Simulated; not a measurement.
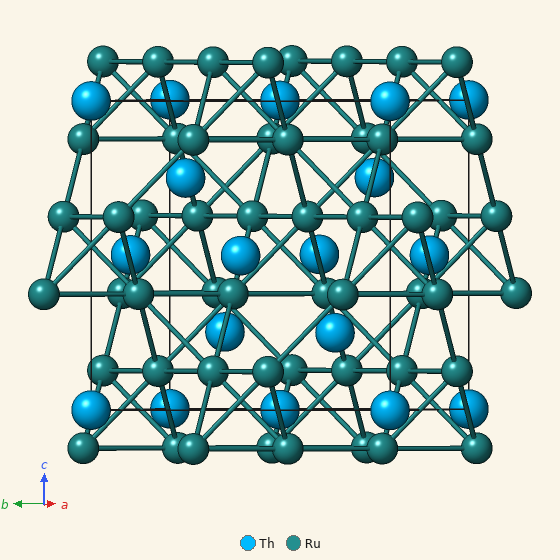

ThRu2 (space group Fd-3m, No. 227): a calculation's input that goes back to an entry of the Crystallography Open Database (an earlier step may have relaxed or displaced it).

Bonds are taken as Ru–Ru below 3 Å; Th is left out of the net, as the electropositive filling of the structure; no other contact counts. Simplification: prune 0- and 1-connected atoms, fold 2-connected ones into links.

Q: What kind of net remains, and which atoms are its nodes?

A: A uninodal 6-connected, three-periodic net: Ru is a 6-connected node.

Q: Name the underlying net.

A: It is the crs net, known from the B net of the cubic Laves phase and of pyrochlore.

Q: Is the net interpenetrated?

A: It is a single net, without interpenetration.

Q: How many nodes does the smallest cycle have?

A: Three.

Q: Give the first five terms of the coordination sequence (nodes one, two, three … edges away).

A: Ru: 6, 18, 48, 78, 126.

The calculation behind this (6 atoms in its input) took 48 s (wall time) on 2 threads (processor not recorded). The program was a development build.
